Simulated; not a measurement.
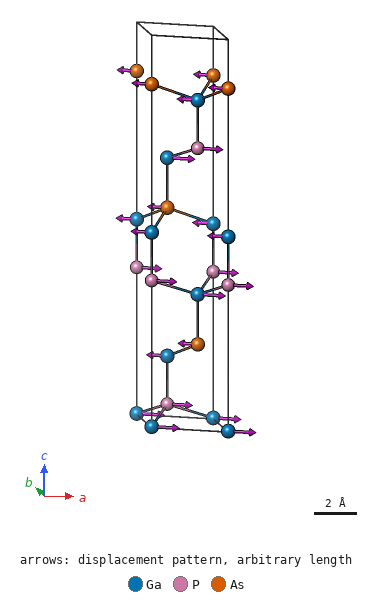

The lowest optical mode of crystalline Ga2AsP, space group R3m (No. 160), at the zone centre. The purple arrows give the relative displacements of the atoms. Style: ball-and-stick. Shown: the conventional cell (3 times the calculation's cell), slightly off an axis. Lengths and directions refer to the drawn axes.

Theory: DFT PBEsol, scalar-relativistic, plane waves, PAW.

Input
```yaml
crystal:
  lattice:
    - [1.9610222864, 1.1321967449, 6.4092213348]
    - [-1.9610222864, 1.1321967449, 6.4092213348]
    - [0.0, -2.2643934898, 6.4092213348]
  atoms:
    - { symbol: Ga, position: [0.9975072169, 0.9975072169, 0.9975072169] }
    - { symbol: Ga, position: [0.5025834837, 0.5025834837, 0.5025834837] }
    - { symbol: P, position: [0.6251099322, 0.6251099322, 0.6251099322] }
    - { symbol: As, position: [0.1247993571, 0.1247993571, 0.1247993571] }
basis:
  ecutwfc: 420
kpoints:
  mp_grid: { grid: [12, 12, 12] }
hamiltonian:
  xc: pbesol
scf:
  occupations: { method: fixed }
output:
  eigenvalues: true
phonons:
  method: dfpt
  dielectric: true
  rigid_motions: translations
  raman: true
  eigenvectors: true
```

Launched with:
```bash
dft run input.yaml --threads 2 --pin off --max-ram 6144MiB --backend cpu --events-out ev --progress --plain --runs-dir out
```

Frequencies are those without the non-analytic (LO–TO) term.

> Is this crystal at a minimum with respect to the drawn distortion?

Yes: this softest mode has a real frequency, and so have all others here. That speaks for this wave vector alone: the rest of the zone isn't judged here. This is the E mode (doubly degenerate; one member of the set is drawn) at 68 cm⁻¹, the lowest optical level, infrared- and Raman-active by symmetry. All motion is along a; it mainly bends the Ga–P, As–Ga bonds; the kinetic energy is shared as Ga 64 %, As 20 %, P 16 %.
